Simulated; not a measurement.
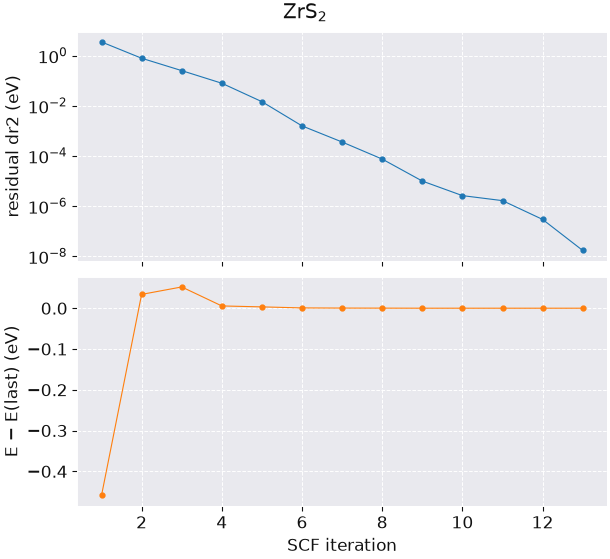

The plot shows the SCF iterations of a calculation: density residual dr2, Harris–Foulkes energy less its last value. The starting density is a sum of atomic densities corrected by a trained network.

ZrS2 (slab, 18 atoms in the cell), run with an electronic-structure code.

```
crystal:
  lattice:
    - [3.6273863208, 0.0, 0.0]
    - [0.0, 11.7615762961, 0.0]
    - [0.0, 0.0, 23.377089875]
  atoms:
    - { symbol: S, position: [0.0, 0.1235425032, 0.320826931] }
    - { symbol: S, position: [0.0, 0.6235425032, 0.320826931] }
    - { symbol: Zr, position: [0.5, 0.0, 0.3656201982] }
    - { symbol: Zr, position: [0.5, 0.5, 0.3656201982] }
    - { symbol: S, position: [0.0, 0.3764574968, 0.4104134655] }
    - { symbol: S, position: [0.0, 0.8764574968, 0.4104134655] }
    - { symbol: S, position: [0.5, 0.1235425032, 0.4552067327] }
    - { symbol: S, position: [0.5, 0.6235425032, 0.4552067327] }
    - { symbol: Zr, position: [3.85682e-05, 0.0006425825, 0.4998811394] }
    - { symbol: Zr, position: [1.83074e-05, 0.5006348414, 0.4998890559] }
    - { symbol: S, position: [0.4999920831, 0.3685943929, 0.5430466515] }
    - { symbol: S, position: [0.499987324, 0.8689577348, 0.543328267] }
    - { symbol: S, position: [7.18034e-05, 0.1170640452, 0.5892877124] }
    - { symbol: S, position: [-4.04788e-05, 0.6162586945, 0.5895686166] }
    - { symbol: Zr, position: [0.5000717168, -0.0191382211, 0.6313097318] }
    - { symbol: Zr, position: [0.4999772815, 0.479649893, 0.6312749173] }
    - { symbol: S, position: [-3.00794e-05, 0.4051652617, 0.6895140054] }
    - { symbol: S, position: [8.28692e-05, 0.9071688707, 0.6897966227] }
basis:
  ecutwfc: 420
kpoints:
  mp_grid: { grid: [1, 1, 1] }
hamiltonian:
  xc: pbesol
scf:
  occupations: { method: gaussian, width: 0.05 }
  max_iter: 100
output:
  forces: true
  eigenvalues: true
efield:
  axis: 3
  dipole_correction: true
  ramp_width: 0.04
```

Launched with:
```bash
dft run input.yaml --threads 4 --pin off --max-ram 10240MiB --backend cpu --events-out ev --progress --plain --runs-dir out
```

Question: Was self-consistency reached?

Answer: It converged, after 13 iterations. The residual falls at every step. From the first spectrum the program read the system as an insulator and chose the Resta preconditioner.

Question: Read the residual at the first and at the last step drawn.

Answer: It starts near 3 and ends near 2 × 10⁻⁸ eV.

Question: Is anything amiss with this input?

Answer: The input holds a fault (one k-point for a small cell). The SCF closed all the same, which doesn't make the results meaningful for the real system.

The run behind this (18 atoms in its input) took 3.4 s of wall time on 4 threads of Arm Neoverse V1, with a peak memory of 0.75 GiB. The host was shared, so the time is rough. The program was a development build.
